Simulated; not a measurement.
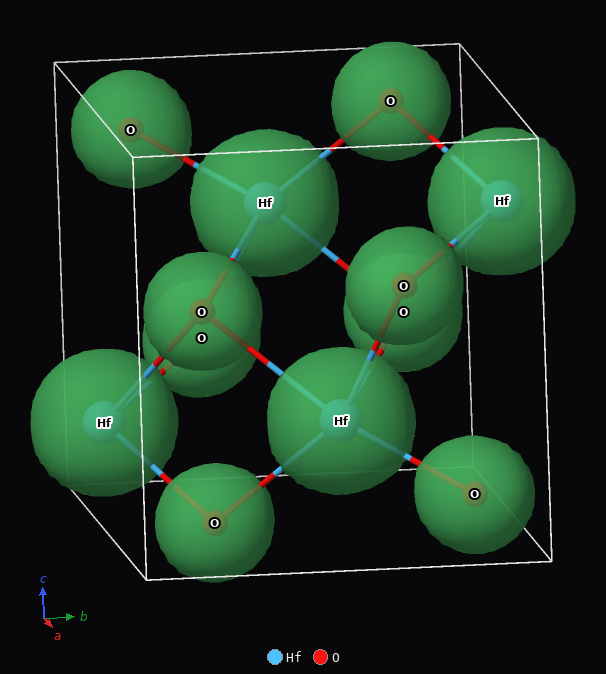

HfO₂. Isosurface of the valence charge density (pseudo) at 1 e/Å³ (green), seen slightly off an axis. Sticks mark near contacts.

Space group P2₁/c; a structure from a database of computed crystals, not necessarily the ambient phase.

Method: DFT PBE, scalar-relativistic, plane waves, PAW.

In a PAW calculation such maps are meaningful between the atoms, not at the nuclei.

> What does this surface tell about the bonding?

At this value the density breaks into separate islands; it holds about 80 % of the electrons treated as valence (semicore included). It bridges none of the near contacts. It is pinched off along the sampled Hf–O (2.05 Å), Hf–O (2.15 Å) and Hf–O (2.27 Å) contacts. On the grid the lowest density along these lines, outside the cores, is 0.78 e/Å³ (Hf–O, 2.05 Å), 0.62 e/Å³ (Hf–O, 2.15 Å) and 0.46 e/Å³ (Hf–O, 2.27 Å).

> Does the calculation give a band gap?

It is gapped, with a Kohn–Sham gap of 4.0 eV on the k-point mesh (the band edges may lie off the mesh, which would make the gap smaller).

Run time: the PBE cell relaxation behind this (12 atoms in its input) took 67 s (wall time) on 8 threads of Intel Xeon at 2.5 GHz (Skylake/Cascade Lake), with a peak memory of 1 GiB. The host was shared with other jobs. The program was a development build.
